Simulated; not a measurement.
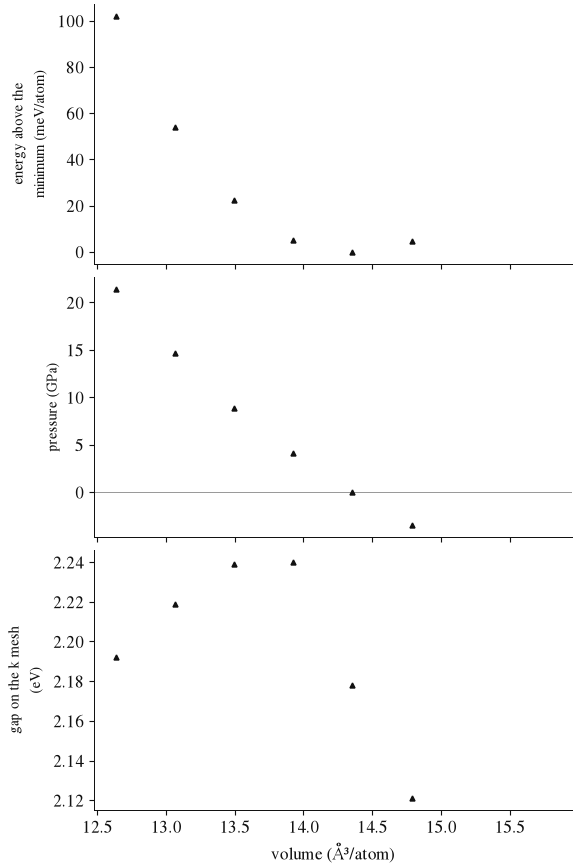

The plot gives the computed energy above the minimum, pressure and gap on the k mesh against volume for TiOF₂, space group P4/mmm (No. 123).

The given structure:
```cif
data_structure
_symmetry_space_group_name_H-M 'P 1'
_symmetry_Int_Tables_number 1
_cell_length_a 3.9457
_cell_length_b 3.9457
_cell_length_c 3.6884
_cell_angle_alpha 90.000
_cell_angle_beta 90.000
_cell_angle_gamma 90.000
_cell_volume 57.42
loop_
_atom_site_label
_atom_site_type_symbol
_atom_site_fract_x
_atom_site_fract_y
_atom_site_fract_z
_atom_site_occupancy
Ti1 Ti 0.00000 0.00000 0.00000 1
O1 O 0.00000 0.00000 0.50000 1
F1 F 0.50000 0.00000 0.00000 1
F2 F 0.00000 0.50000 0.00000 1
```

How it was computed, with an electronic-structure code: third-order Birch-Murnaghan fit to density functional energies at scaled volumes of the given relaxed cell, shape and atoms relaxed at each volume (as far as symmetry leaves them free); energies count from the fitted minimum; plane waves with PAW datasets, Γ-centred k mesh. Level: PBE, no spin polarisation.

- wave cutoff: 420 eV
- k mesh: 8×8×8
- occupations: Gaussian
- smearing width: 0.02 eV

The points at volume 15.217 Å³/atom and 15.791 Å³/atom are left out of the plot. What values does the calculation give there?

```json
{"volume (Å³/atom)": "15.217", "energy above the minimum (meV/atom)": "18.1", "pressure (GPa)": "-6.36", "gap on the k mesh (eV)": "2.068"}
{"volume (Å³/atom)": "15.791", "energy above the minimum (meV/atom)": "46.7", "pressure (GPa)": "-9.53", "gap on the k mesh (eV)": "2.003"}
```

Wall times with 4 atoms in the input, where recorded: PBE fixed-volume relaxation (7 runs), 10 to 13 s each; PBE cell relaxation, 14 s. They ran on one thread of Intel Xeon 6975P-C (Granite Rapids). Launch command: `dft run input.yaml --threads 1 --pin off --max-ram 2560MiB --backend cpu --events-out ev --progress --plain --runs-dir out`. The times give a sense of scale, and aren't a controlled comparison. The hosts were shared, so the times are rough. The program was a development build.
